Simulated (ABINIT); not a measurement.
**MgS: geometry relaxation (part 2 of 2)**

Continued. System: MgS (Fm-3m, 2 atoms in the cell). Method: Kohn-Sham DFT of a periodic cell, LDA, PseudoDojo NC SR LDA v0.4.1 standard, no spin polarisation (ABINIT 10.8.3); cutoff 1142.88 eV, 7×7×7 k-mesh, fermi-dirac of 0.05 eV. The structure derives from an entry of the Crystallography Open Database.

Geometry of the input (Å; fractional positions):
```
0.0000  2.6016  2.6016
2.6016  0.0000  2.6016
2.6016  2.6016  0.0000
S  0.5000  0.5000  0.5000
Mg 0.0000  0.0000  0.0000
```

What the program printed, continued
```
 Cartesian coordinates (xcart) [bohr]
  4.90052244016402E+00  4.90052244016402E+00  4.90052244016402E+00
  0.00000000000000E+00  0.00000000000000E+00  0.00000000000000E+00
 Reduced coordinates (xred)
  5.00000000000000E-01  5.00000000000000E-01  5.00000000000000E-01
  0.00000000000000E+00  0.00000000000000E+00  0.00000000000000E+00
 Cartesian forces (fcart) [Ha/bohr]; max,rms= 0.00000E+00 0.00000E+00 (free atoms)
 -0.00000000000000E+00 -0.00000000000000E+00 -0.00000000000000E+00
 -0.00000000000000E+00 -0.00000000000000E+00 -0.00000000000000E+00
 Gradient of E wrt nuclear positions in reduced coordinates (gred)
  0.00000000000000E+00  0.00000000000000E+00  0.00000000000000E+00
  0.00000000000000E+00  0.00000000000000E+00  0.00000000000000E+00
 Scale of Primitive Cell (acell) [bohr]
  6.93038529759365E+00  6.93038529759365E+00  6.93038529759365E+00
 Real space primitive translations (rprimd) [bohr]
  0.00000000000000E+00  4.90052244016402E+00  4.90052244016402E+00
  4.90052244016402E+00  0.00000000000000E+00  4.90052244016402E+00
  4.90052244016402E+00  4.90052244016402E+00  0.00000000000000E+00
 Unitary Cell Volume (ucvol) [Bohr^3]=  2.35373270754860E+02
 Angles (23,13,12)= [degrees]
  6.00000000000000E+01  6.00000000000000E+01  6.00000000000000E+01
 Lengths [Bohr]
  6.93038529759365E+00  6.93038529759365E+00  6.93038529759365E+00
 Stress tensor in cartesian coordinates (strten) [Ha/bohr^3]
  8.41550921079678E-05  0.00000000000000E+00  0.00000000000000E+00
  0.00000000000000E+00  8.41550921079686E-05  0.00000000000000E+00
  0.00000000000000E+00  0.00000000000000E+00  8.41550921079704E-05
 Total energy (etotal) [Ha]= -7.04491556672760E+01

 Difference of energy with previous step (new-old):
           Absolute (Ha)=-2.20481E-04
           Relative     =-3.12966E-06

--- Iteration: ( 3/50) Internal Cycle: (1/1)
--------------------------------------------------------------------------------

---SELF-CONSISTENT-FIELD CONVERGENCE--------------------------------------------

--- !BeginCycle
iteration_state: {dtset: 1, itime: 3, icycle: 1, }
solver: {iscf: 7, nstep: 80, nline: 4, wfoptalg: 0, }
tolerances: {tolvrs: 1.00E-12, }
...

     iter   Etot(hartree)      deltaE(h)  residm     vres2
 ETOT  1  -70.442507734515    -7.044E+01 2.518E-04 1.248E+02
 ETOT  2  -70.449067057985    -6.559E-03 1.591E-04 3.127E+00
 ETOT  3  -70.449403356489    -3.363E-04 1.982E-04 9.553E-01
 ETOT  4  -70.449472245745    -6.889E-05 3.052E-05 8.638E-03
 ETOT  5  -70.449473048634    -8.029E-07 6.233E-05 8.596E-05
 ETOT  6  -70.449473060749    -1.212E-08 1.062E-05 2.799E-06
 ETOT  7  -70.449473061090    -3.405E-10 1.884E-05 1.188E-08
 ETOT  8  -70.449473061087     3.112E-12 3.528E-06 7.244E-11
 ETOT  9  -70.449473061087    -4.263E-13 5.892E-06 2.484E-14

 At SCF step    9       vres2   =  2.48E-14 < tolvrs=  1.00E-12 =>converged.

 Cartesian components of stress tensor (hartree/bohr^3)
  sigma(1 1)= -4.72389046E-06  sigma(3 2)=  0.00000000E+00
  sigma(2 2)= -4.72389046E-06  sigma(3 1)=  0.00000000E+00
  sigma(3 3)= -4.72389046E-06  sigma(2 1)=  0.00000000E+00

--- !ResultsGS
iteration_state: {dtset: 1, itime: 3, icycle: 1, }
comment   : Summary of ground state results
lattice_vectors:
- [  0.0000000,   4.8461552,   4.8461552, ]
- [  4.8461552,   0.0000000,   4.8461552, ]
- [  4.8461552,   4.8461552,   0.0000000, ]
lattice_lengths: [   6.85350,    6.85350,    6.85350, ]
lattice_angles: [ 60.000,  60.000,  60.000, ] # degrees, (23, 13, 12)
lattice_volume:   2.2762604E+02
convergence: {deltae: -4.263E-13, res2:  2.484E-14, residm:  5.892E-06, diffor: null, }
etotal    :  -7.04494731E+01
entropy   :   0.00000000E+00
fermie    :   2.21335672E-01
cartesian_stress_tensor: # hartree/bohr^3
- [ -4.72389046E-06,   0.00000000E+00,   0.00000000E+00, ]
- [  0.00000000E+00,  -4.72389046E-06,   0.00000000E+00, ]
- [  0.00000000E+00,   0.00000000E+00,  -4.72389046E-06, ]
pressure_GPa:   1.3898E-01
xred      :
- [  5.0000E-01,   5.0000E-01,   5.0000E-01,  S]
- [  0.0000E+00,   0.0000E+00,   0.0000E+00, Mg]
cartesian_forces: # hartree/bohr
- [ -0.00000000E+00,  -0.00000000E+00,  -0.00000000E+00, ]
- [ -0.00000000E+00,  -0.00000000E+00,  -0.00000000E+00, ]
force_length_stats: {min:   0.00000000E+00, max:   0.00000000E+00, mean:   0.00000000E+00, }
...

 Integrated electronic density in atomic spheres:
 ------------------------------------------------
 Atom  Sphere_radius  Integrated_density
    1        2.00000          3.99073935
    2        2.00000          8.30159786

---OUTPUT-----------------------------------------------------------------------

 Cartesian coordinates (xcart) [bohr]
  4.84615516828666E+00  4.84615516828666E+00  4.84615516828666E+00
  0.00000000000000E+00  0.00000000000000E+00  0.00000000000000E+00
 Reduced coordinates (xred)
  5.00000000000000E-01  5.00000000000000E-01  5.00000000000000E-01
  0.00000000000000E+00  0.00000000000000E+00  0.00000000000000E+00
 Cartesian forces (fcart) [Ha/bohr]; max,rms= 0.00000E+00 0.00000E+00 (free atoms)
 -0.00000000000000E+00 -0.00000000000000E+00 -0.00000000000000E+00
 -0.00000000000000E+00 -0.00000000000000E+00 -0.00000000000000E+00
 Gradient of E wrt nuclear positions in reduced coordinates (gred)
  0.00000000000000E+00  0.00000000000000E+00  0.00000000000000E+00
  0.00000000000000E+00  0.00000000000000E+00  0.00000000000000E+00
 Scale of Primitive Cell (acell) [bohr]
  6.85349836435546E+00  6.85349836435546E+00  6.85349836435546E+00
 Real space primitive translations (rprimd) [bohr]
  0.00000000000000E+00  4.84615516828666E+00  4.84615516828666E+00
  4.84615516828666E+00  0.00000000000000E+00  4.84615516828666E+00
  4.84615516828666E+00  4.84615516828666E+00  0.00000000000000E+00
 Unitary Cell Volume (ucvol) [Bohr^3]=  2.27626039739932E+02
 Angles (23,13,12)= [degrees]
  6.00000000000000E+01  6.00000000000000E+01  6.00000000000000E+01
 Lengths [Bohr]
  6.85349836435546E+00  6.85349836435546E+00  6.85349836435546E+00
 Stress tensor in cartesian coordinates (strten) [Ha/bohr^3]
 -4.72389046091235E-06  0.00000000000000E+00  0.00000000000000E+00
  0.00000000000000E+00 -4.72389046091235E-06  0.00000000000000E+00
  0.00000000000000E+00  0.00000000000000E+00 -4.72389046090975E-06
 Total energy (etotal) [Ha]= -7.04494730610870E+01

 Difference of energy with previous step (new-old):
           Absolute (Ha)=-3.17394E-04
           Relative     =-4.50528E-06

--- Iteration: ( 4/50) Internal Cycle: (1/1)
--------------------------------------------------------------------------------

---SELF-CONSISTENT-FIELD CONVERGENCE--------------------------------------------

--- !BeginCycle
iteration_state: {dtset: 1, itime: 4, icycle: 1, }
solver: {iscf: 7, nstep: 80, nline: 4, wfoptalg: 0, }
tolerances: {tolvrs: 1.00E-12, }
...

     iter   Etot(hartree)      deltaE(h)  residm     vres2
 ETOT  1  -70.449454898344    -7.045E+01 2.394E-06 3.416E-01
 ETOT  2  -70.449472841918    -1.794E-05 5.613E-07 8.443E-03
 ETOT  3  -70.449473758805    -9.169E-07 1.184E-07 2.600E-03
 ETOT  4  -70.449473950131    -1.913E-07 1.632E-07 2.678E-05
 ETOT  5  -70.449473952694    -2.563E-09 4.029E-08 2.399E-07
 ETOT  6  -70.449473952738    -4.381E-11 5.108E-08 7.664E-09
 ETOT  7  -70.449473952732     6.679E-12 1.258E-08 1.770E-11
 ETOT  8  -70.449473952731     7.390E-13 1.625E-08 5.601E-14

 At SCF step    8       vres2   =  5.60E-14 < tolvrs=  1.00E-12 =>converged.

 Cartesian components of stress tensor (hartree/bohr^3)
  sigma(1 1)=  1.92763702E-07  sigma(3 2)=  0.00000000E+00
  sigma(2 2)=  1.92763702E-07  sigma(3 1)=  0.00000000E+00
  sigma(3 3)=  1.92763702E-07  sigma(2 1)=  0.00000000E+00

--- !ResultsGS
iteration_state: {dtset: 1, itime: 4, icycle: 1, }
comment   : Summary of ground state results
lattice_vectors:
- [  0.0000000,   4.8489546,   4.8489546, ]
- [  4.8489546,   0.0000000,   4.8489546, ]
- [  4.8489546,   4.8489546,   0.0000000, ]
lattice_lengths: [   6.85746,    6.85746,    6.85746, ]
lattice_angles: [ 60.000,  60.000,  60.000, ] # degrees, (23, 13, 12)
lattice_volume:   2.2802073E+02
convergence: {deltae:  7.390E-13, res2:  5.601E-14, residm:  1.625E-08, diffor: null, }
etotal    :  -7.04494740E+01
entropy   :   0.00000000E+00
fermie    :   2.20534772E-01
cartesian_stress_tensor: # hartree/bohr^3
- [  1.92763702E-07,   0.00000000E+00,   0.00000000E+00, ]
- [  0.00000000E+00,   1.92763702E-07,   0.00000000E+00, ]
- [  0.00000000E+00,   0.00000000E+00,   1.92763702E-07, ]
pressure_GPa:  -5.6713E-03
xred      :
- [  5.0000E-01,   5.0000E-01,   5.0000E-01,  S]
- [  0.0000E+00,   0.0000E+00,   0.0000E+00, Mg]
cartesian_forces: # hartree/bohr
- [ -0.00000000E+00,  -0.00000000E+00,  -0.00000000E+00, ]
- [ -0.00000000E+00,  -0.00000000E+00,  -0.00000000E+00, ]
force_length_stats: {min:   0.00000000E+00, max:   0.00000000E+00, mean:   0.00000000E+00, }
...

 Integrated electronic density in atomic spheres:
 ------------------------------------------------
 Atom  Sphere_radius  Integrated_density
    1        2.00000          3.99372572
    2        2.00000          8.30179070

---OUTPUT-----------------------------------------------------------------------

 Cartesian coordinates (xcart) [bohr]
  4.84895455893182E+00  4.84895455893182E+00  4.84895455893182E+00
  0.00000000000000E+00  0.00000000000000E+00  0.00000000000000E+00
 Reduced coordinates (xred)
  5.00000000000000E-01  5.00000000000000E-01  5.00000000000000E-01
  0.00000000000000E+00  0.00000000000000E+00  0.00000000000000E+00
 Cartesian forces (fcart) [Ha/bohr]; max,rms= 0.00000E+00 0.00000E+00 (free atoms)
 -0.00000000000000E+00 -0.00000000000000E+00 -0.00000000000000E+00
 -0.00000000000000E+00 -0.00000000000000E+00 -0.00000000000000E+00
 Gradient of E wrt nuclear positions in reduced coordinates (gred)
  0.00000000000000E+00  0.00000000000000E+00  0.00000000000000E+00
  0.00000000000000E+00  0.00000000000000E+00  0.00000000000000E+00
 Scale of Primitive Cell (acell) [bohr]
  6.85745730057223E+00  6.85745730057223E+00  6.85745730057223E+00
 Real space primitive translations (rprimd) [bohr]
  0.00000000000000E+00  4.84895455893182E+00  4.84895455893182E+00
  4.84895455893182E+00  0.00000000000000E+00  4.84895455893182E+00
  4.84895455893182E+00  4.84895455893182E+00  0.00000000000000E+00
 Unitary Cell Volume (ucvol) [Bohr^3]=  2.28020733477316E+02
 Angles (23,13,12)= [degrees]
  6.00000000000000E+01  6.00000000000000E+01  6.00000000000000E+01
 Lengths [Bohr]
  6.85745730057223E+00  6.85745730057223E+00  6.85745730057223E+00
 Stress tensor in cartesian coordinates (strten) [Ha/bohr^3]
  1.92763701736820E-07  0.00000000000000E+00  0.00000000000000E+00
  0.00000000000000E+00  1.92763701735085E-07  0.00000000000000E+00
  0.00000000000000E+00  0.00000000000000E+00  1.92763701735953E-07
 Total energy (etotal) [Ha]= -7.04494739527308E+01

 Difference of energy with previous step (new-old):
           Absolute (Ha)=-8.91644E-07
           Relative     =-1.26565E-08

 At Broyd/MD step   4, gradients are converged :
  max grad (force/stress) = 1.9276E-05 < tolmxf= 2.0000E-05 ha/bohr (free atoms)

================================================================================

 ----iterations are completed or convergence reached----

 Mean square residual over all n,k,spin=   67.726E-12; max=  16.253E-09
 reduced coordinates (array xred) for    2 atoms
       0.500000000000      0.500000000000      0.500000000000
       0.000000000000      0.000000000000      0.000000000000
 rms dE/dt=  0.0000E+00; max dE/dt=  0.0000E+00; dE/dt below (all hartree)
    1       0.000000000000      0.000000000000      0.000000000000
    2       0.000000000000      0.000000000000      0.000000000000

 cartesian coordinates (angstrom) at end:
    1      2.56595624755015     2.56595624755015     2.56595624755015
    2      0.00000000000000     0.00000000000000     0.00000000000000

 cartesian forces (hartree/bohr) at end:
    1     -0.00000000000000    -0.00000000000000    -0.00000000000000
    2     -0.00000000000000    -0.00000000000000    -0.00000000000000
 frms,max,avg= 0.0000000E+00 0.0000000E+00   0.000E+00  0.000E+00  0.000E+00 h/b

 cartesian forces (eV/Angstrom) at end:
    1     -0.00000000000000    -0.00000000000000    -0.00000000000000
    2     -0.00000000000000    -0.00000000000000    -0.00000000000000
 frms,max,avg= 0.0000000E+00 0.0000000E+00   0.000E+00  0.000E+00  0.000E+00 e/A
 length scales=  6.857457300572  6.857457300572  6.857457300572 bohr
              =  3.628810125741  3.628810125741  3.628810125741 angstroms
 Fermi (or HOMO) energy (hartree) =   0.22053   Average Vxc (hartree)=  -0.38264
 Eigenvalues (hartree) for nkpt=  20  k points:
 kpt#   1, nband= 12, wtk=  0.00292, kpt=  0.0000  0.0000  0.0000 (reduced coord)
  -2.55247   -1.35507   -1.35507   -1.35507   -0.30756    0.16625    0.16625    0.16625
   0.30624    0.45309    0.45309    0.45309
      occupation numbers for kpt#   1
   2.00000    2.00000    2.00000    2.00000    2.00000    2.00000    2.00000    2.00000
   0.00000    0.00000    0.00000    0.00000
 prteigrs : prtvol=0 or 1, do not print more k-points.

--- !EnergyTerms
iteration_state     : {dtset: 1, itime: 4, icycle: 1, }
comment             : Components of total free energy in Hartree
kinetic             :  3.77797471976134E+01
hartree             :  2.18706562112342E+01
xc                  : -1.09395762159490E+01
Ewald energy        : -3.88902999138096E+01
psp_core            :  1.25475575698930E+00
local_psp           : -6.48915422786275E+01
non_local_psp       : -1.66332147101816E+01
internal            : -7.04494739527308E+01
'-kT*entropy'       : -2.32070879083716E-16
total_energy        : -7.04494739527308E+01
total_energy_eV     : -1.91702784655394E+03
band_energy         : -1.32603651572567E+01
...

 Cartesian components of stress tensor (hartree/bohr^3)
  sigma(1 1)=  1.92763702E-07  sigma(3 2)=  0.00000000E+00
  sigma(2 2)=  1.92763702E-07  sigma(3 1)=  0.00000000E+00
  sigma(3 3)=  1.92763702E-07  sigma(2 1)=  0.00000000E+00

-Cartesian components of stress tensor (GPa)         [Pressure= -5.6713E-03 GPa]
- sigma(1 1)=  5.67130391E-03  sigma(3 2)=  0.00000000E+00
- sigma(2 2)=  5.67130391E-03  sigma(3 1)=  0.00000000E+00
- sigma(3 3)=  5.67130391E-03  sigma(2 1)=  0.00000000E+00

== END DATASET(S) ==============================================================
================================================================================

 -outvars: echo values of variables after computation  --------
            acell      6.8574573006E+00  6.8574573006E+00  6.8574573006E+00 Bohr
           etotal     -7.0449473953E+01
            fcart     -0.0000000000E+00 -0.0000000000E+00 -0.0000000000E+00
                      -0.0000000000E+00 -0.0000000000E+00 -0.0000000000E+00
            rprim      0.0000000000E+00  7.0710678119E-01  7.0710678119E-01
                       7.0710678119E-01  0.0000000000E+00  7.0710678119E-01
                       7.0710678119E-01  7.0710678119E-01  0.0000000000E+00
           strten      1.9276370174E-07  1.9276370174E-07  1.9276370174E-07
                       0.0000000000E+00  0.0000000000E+00  0.0000000000E+00
           xangst      2.5659562476E+00  2.5659562476E+00  2.5659562476E+00
                       0.0000000000E+00  0.0000000000E+00  0.0000000000E+00
             xred      5.0000000000E-01  5.0000000000E-01  5.0000000000E-01
                       0.0000000000E+00  0.0000000000E+00  0.0000000000E+00
 Calculation completed.
```

Trajectory as extended XYZ (Å, eV, eV/Å), 4 frames, from step=0 to step=3
```
2
Lattice="0.0000 2.6016 2.6016 2.6016 0.0000 2.6016 2.6016 2.6016 0.0000" Properties=species:S:1:pos:R:3:forces:R:3 step=0 energy=-1917.01319
S     2.6016    2.6016    2.6016    0.0000   0.0000   0.0000
Mg    0.0000    0.0000    0.0000    0.0000   0.0000   0.0000
2
Lattice="0.0000 2.5932 2.5932 2.5932 0.0000 2.5932 2.5932 2.5932 0.0000" Properties=species:S:1:pos:R:3:forces:R:3 step=1 energy=-1917.01919
S     2.5932    2.5932    2.5932    0.0000   0.0000   0.0000
Mg    0.0000    0.0000    0.0000    0.0000   0.0000   0.0000
2
Lattice="0.0000 2.5645 2.5645 2.5645 0.0000 2.5645 2.5645 2.5645 0.0000" Properties=species:S:1:pos:R:3:forces:R:3 step=2 energy=-1917.02782
S     2.5645    2.5645    2.5645    0.0000   0.0000   0.0000
Mg    0.0000    0.0000    0.0000    0.0000   0.0000   0.0000
2
Lattice="0.0000 2.5660 2.5660 2.5660 0.0000 2.5660 2.5660 2.5660 0.0000" Properties=species:S:1:pos:R:3:forces:R:3 step=3 energy=-1917.02785
S     2.5660    2.5660    2.5660    0.0000   0.0000   0.0000
Mg    0.0000    0.0000    0.0000    0.0000   0.0000   0.0000
```

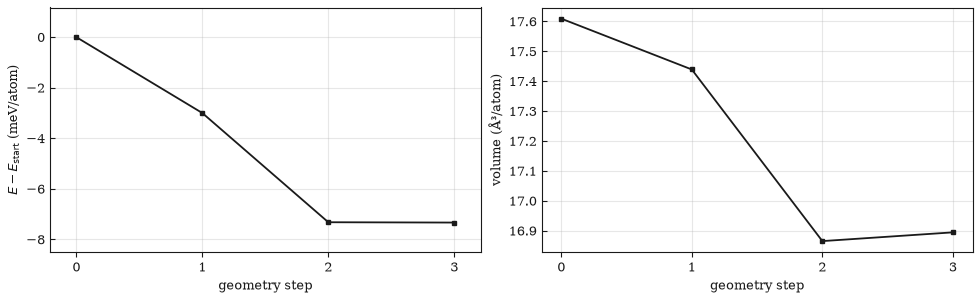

Fig. 1: Progress of the relaxation, step by step (steps are counted from 0).

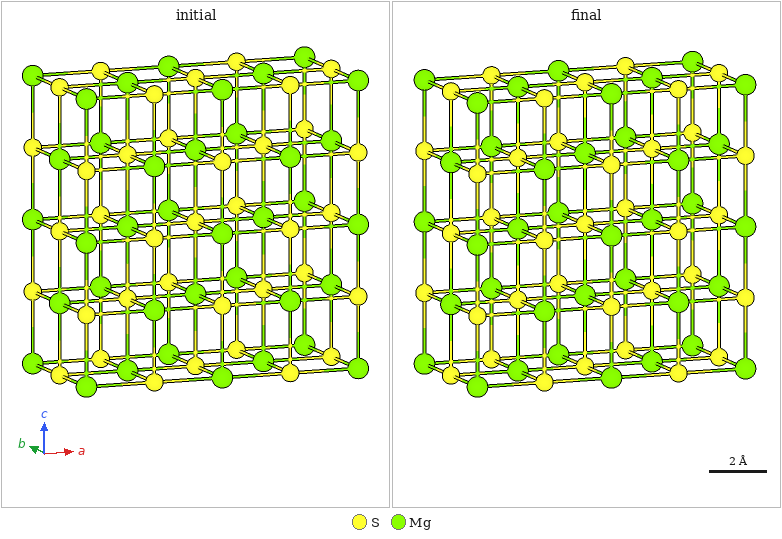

Fig. 2: Before (left) and after (right) the relaxation, at one scale (ball-and-stick view of the cell 4 times as large as that of the calculation, set on its symmetry axes, repeated 2 × 1 × 2, seen slightly off an axis). After 3 geometry steps the energy has fallen by 7.3 meV per atom. All forces vanish by symmetry, so only the cell relaxes. The atoms keep their places relative to the cell (all moves are under 0.005 Å). The drawn cell changes as follows: a = b = c 5.203 → 5.132 Å (−1.4 %); the volume changes by −4.1 %. Among the contacts that change: S1–Mg2 2.602 → 2.566 Å. The space group stays Fm-3m (No. 225). (Atoms are counted from 1 in the order of the input.)

Key numbers

- outcome: converged
- space group (tolerance 0.01 Å): Fm-3m (225)
- electrons treated: 16
- free energy: −1917.0278 eV
- Fermi energy: 6.001 eV
- gap on the k-point mesh: 2.87 eV
- pressure: −0.01 GPa
- final volume: 33.79 Å³
- largest force (length of the vector) at the end: under 0.001 eV/Å
- final cell: a = 3.629 Å, b = 3.629 Å, c = 3.629 Å, α = 60.00°, β = 60.00°, γ = 60.00°
- wall time: 2.2 min
- peak memory: 0.09 GiB

Hardware: one thread of Intel Xeon Platinum 8259CL (Skylake/Cascade Lake). The host was shared with other jobs.
